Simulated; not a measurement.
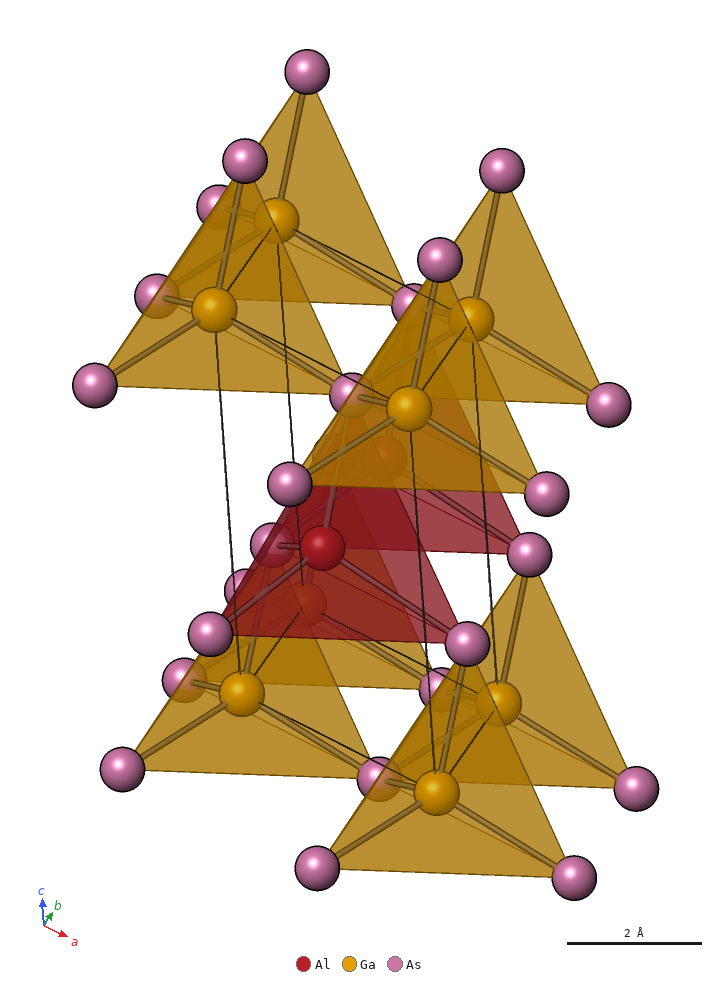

Structure drawing (polyhedral), viewed slightly off an axis. The unit cell is drawn as a box. Some neighbours outside the box are added.

AlGaAs2, a = 4.01 Å, b = 4.08 Å, c = 6.97 Å, α = 105.05°, β = 91.17°, γ = 119.16°.

The calculation used an electronic-structure code, DFT r2SCAN, scalar-relativistic, plane waves, PAW, with a plane-wave cutoff of 500 eV, k-points about 0.30 Å⁻¹ apart, Gaussian smearing of 0.05 eV, no spin polarisation.

Predict the gap.

A semiconductor at this level, with a gap of 0.76 eV on the k-mesh (the true edges may lie between mesh points, so the gap can be somewhat smaller).

Which way would the volume go on relaxing?

The computed pressure is -2.1 GPa (stretched: it would shrink). The stress isn't hydrostatic: its largest component is 4.1 GPa in size.

Origin of the cell: a structure listed in the Materials Project. The cell was then strained or its atoms displaced on purpose. It was run through an electronic-structure code as a DFT input.

At this level of theory the cell isn't at rest (force components up to 1.0 eV/Å), so its distances can differ from those at equilibrium, the more so the softer the solid.

The r2SCAN single point behind this (4 atoms in its input) took 2.5 min of wall time on one thread of Intel Xeon at 2.5 GHz (Skylake/Cascade Lake), with a peak memory of 0.7 GiB. The command was `dft run input.yaml --threads 1 --pin off --max-ram 2560MiB --backend cpu --events-out ev --progress --plain --runs-dir out`. The host was shared, and the program was a development build.
